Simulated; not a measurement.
System: HgTe (space group F-43m).

Method: third-order Birch-Murnaghan fit to density functional energies at scaled volumes of the given relaxed cell, shape and atoms relaxed at each volume (as far as symmetry leaves them free); energies count from the fitted minimum; plane waves with PAW datasets, Γ-centred k mesh. All runs: no spin polarisation.

k mesh 12×12×12; occupations Gaussian; smearing width 0.1 eV.

Settings that differ: r2SCAN: wave cutoff 500 eV; PBE: wave cutoff 420 eV.

What does the calculation give for the pressure against volume, with one curve for each functional? The cases: r2SCAN; PBE.

The fitted equilibrium volumes, smallest first, are r2SCAN 35.49, PBE 36.77 Å³/atom. The fitted bulk moduli, smallest first, are PBE 34.2, r2SCAN 40.1 GPa. For r2SCAN, the pressure falls from 7.15 GPa at volume 31.210 Å³/atom to −2.98 GPa at 39.012 Å³/atom, and changes sign near 35.5 Å³/atom. For PBE, the pressure falls from 2.44 GPa at volume 34.598 Å³/atom to −1.74 GPa at 39.015 Å³/atom, and changes sign near 36.8 Å³/atom.

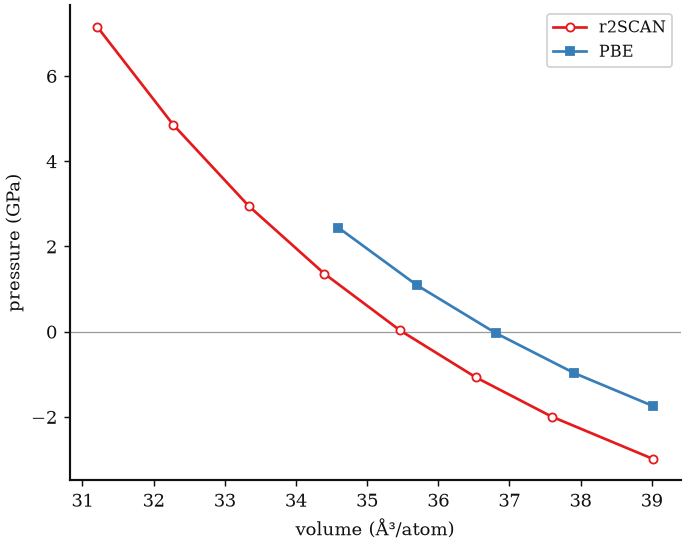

Note: the gap is small or closes, and spin-orbit coupling could change it.

Run times: 13 of the runs behind this (inputs of 2 atoms) took 8.5 s to 2.6 min of wall time each (median 15 s), on 1 to 2 threads of various AMD EPYC, Arm Neoverse and Intel Xeon processors. The hosts were shared with other jobs. The program was a development build.
